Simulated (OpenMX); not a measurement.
## A series of single points on SnSe₂

System: SnSe₂ (P-3m1, 3 atoms in the cell).
Method: Kohn-Sham DFT of a periodic cell, LDA, OpenMX 2013 LDA set, no spin polarisation (OpenMX 3.8.5).

The 7 runs differ only in the geometry, by an even scaling of the cell at fixed fractional positions. The structure derives from an entry of the Crystallography Open Database.

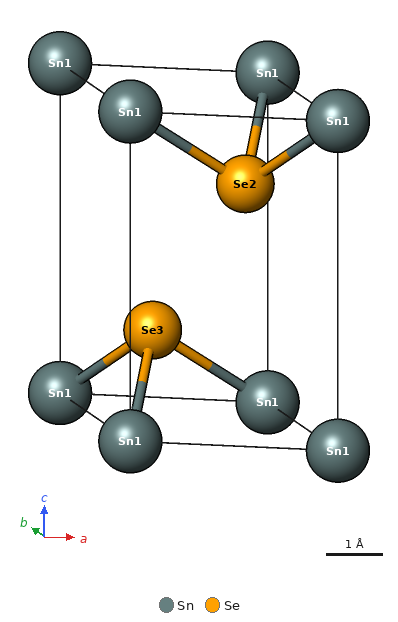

Figure 1. The structure of run 4 (ball-and-stick view of the cell of the calculation, seen slightly off an axis; atoms are numbered from 1 in the order of the input).

**Input of run 4**
```
System.CurrrentDirectory             ./
System.Name                          SnSe2
DATA.PATH                            ./DFT_DATA13
level.of.stdout                      1
level.of.fileout                     1
Species.Number                       2
<Definition.of.Atomic.Species
  Sn  Sn7.0-s3p2d2           Sn_CA13
  Se  Se7.0-s3p2d2           Se_CA13
Definition.of.Atomic.Species>

Atoms.Number                         3
Atoms.SpeciesAndCoordinates.Unit     FRAC
<Atoms.SpeciesAndCoordinates
    1  Sn    0.0000000000    0.0000000000    0.0000000000   7.000  7.000
    2  Se    0.6666666667    0.3333333333    0.7510000000   3.000  3.000
    3  Se    0.3333333333    0.6666666667    0.2490000000   3.000  3.000
Atoms.SpeciesAndCoordinates>

Atoms.UnitVectors.Unit               Ang
<Atoms.UnitVectors
     3.8110000000    0.0000000000    0.0000000000
    -1.9055000000    3.3004228138    0.0000000000
     0.0000000000    0.0000000000    6.1360000000
Atoms.UnitVectors>

scf.XcType                           LDA
scf.SpinPolarization                 off
scf.ElectronicTemperature            580.226
scf.energycutoff                     500.0
scf.maxIter                          100
scf.EigenvalueSolver                 band
scf.Kgrid                            9 9 5
scf.Mixing.Type                      rmm-diisk
scf.Init.Mixing.Weight               0.05
scf.Min.Mixing.Weight                0.001
scf.Max.Mixing.Weight                0.3
scf.Mixing.History                   25
scf.Mixing.StartPulay                8
scf.criterion                        1.0e-8
scf.stress.tensor                    on
MD.Type                              nomd
Band.dispersion                      on
Band.Nkpath                          9
<Band.kpath
   17   0.000000  0.000000  0.000000    0.500000  0.000000  0.000000  G M
   10   0.500000  0.000000  0.000000    0.333333  0.333333  0.000000  M K
   20   0.333333  0.333333  0.000000    0.000000  0.000000  0.000000  K G
    9   0.000000  0.000000  0.000000    0.000000  0.000000  0.500000  G A
   17   0.000000  0.000000  0.500000    0.500000  0.000000  0.500000  A L
   10   0.500000  0.000000  0.500000    0.333333  0.333333  0.500000  L H
   20   0.333333  0.333333  0.500000    0.000000  0.000000  0.500000  H A
    9   0.500000  0.000000  0.500000    0.500000  0.000000  0.000000  L M
    9   0.333333  0.333333  0.000000    0.333333  0.333333  0.500000  K H
Band.kpath>
```

Command:
```bash
openmx SnSe2.dat -nt 1 > SnSe2.std
```

Run 2 has the same physical settings and fractional positions; its lattice vectors (Å) are:
```
   3.759494    0.000000    0.000000
  -1.879747    3.255817    0.000000
   0.000000    0.000000    6.053071
```

**Results, with one run withheld**

| run | volume per atom (Å³) | free energy per atom, from the lowest run given (meV) | gap on the mesh (eV) |
| --- | --- | --- | --- |
| 1 | 24.182 | 50.29 | 0.64 |
| 2 | 24.697 | ? | ? |
| 3 | 25.212 | 13.97 | 0.60 |
| 4 | 25.726 | 4.51 | 0.57 |
| 5 | 26.241 | 0.00 | 0.55 |
| 6 | 26.755 | 0.01 | 0.53 |
| 7 | 27.270 | 4.05 | 0.50 |

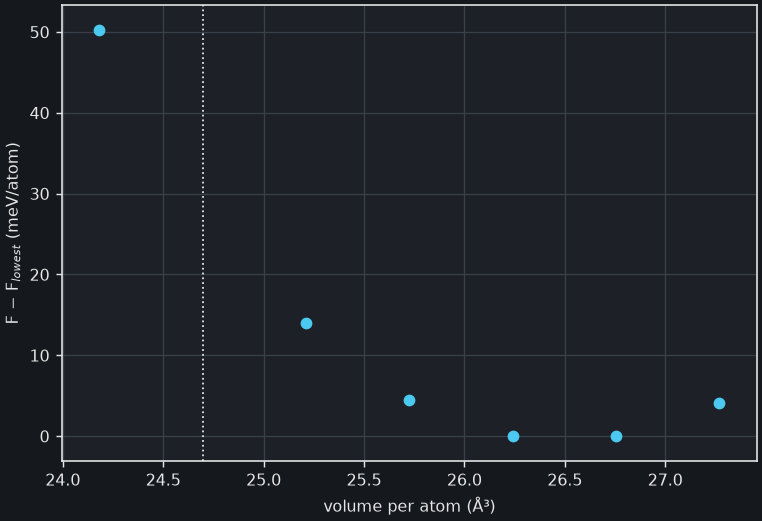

Figure 2. Free energy per atom of the runs given; the dotted line marks run 2.

What should run 2 give?

A cubic polynomial in V^(−2/3) (the Birch–Murnaghan form), fitted to the 6 runs given, misses them by at most 0.01 meV per atom. With x = V^(−2/3) − 0.11434 Å⁻², it reads F = 2.8233 + 3677.6 x + 1.0141e+06 x² + 2.066e+06 x³ (meV per atom). At run 2 it gives 29.03 meV per atom, and the run itself gives 29.01. The fit has its minimum at 26.496 Å³ per atom, where V d²F/dV² gives 68.2 GPa. Cell shape and fractional positions are held, so this is the stiffness under even scaling; the relaxed bulk modulus wasn't computed and can be far lower in a crystal of layers, chains or molecules like this one. The gap on the mesh goes, without turning, from 0.64 eV in run 1 to 0.50 eV in run 7; run 2 has 0.62 eV. These are gaps of this functional on this mesh, which can miss the band edges; they aren't the measured gap.

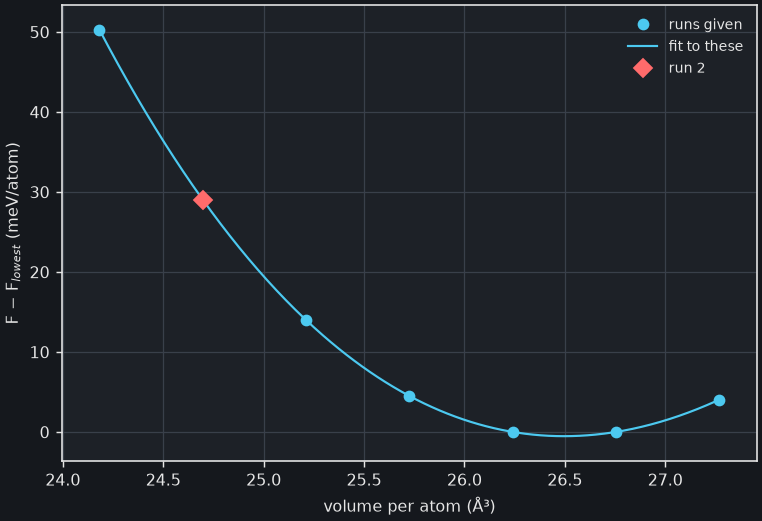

Figure 3. The fit and the withheld run.

**Some lines of the output (run 2)**
```
[...]
  Cell_Volume =    499.990347882781 (Bohr^3)
        Total energy (Hartree) at MD = 1
   kloop=0
   kloop=1
   kloop=202
```

Notes: Points of doubt noted for this run: few d functions beyond semicore. With a small basis of atomic orbitals these values can differ much from converged plane-wave results.

Wall time of the runs with 3 atoms in the input: LDA single point (6 runs), 92 s to 1.9 min each; LDA band structure, 1.8 min. They ran on one thread of Arm Neoverse V2. The times give a sense of scale, and aren't a controlled comparison. The hosts were shared with other jobs.
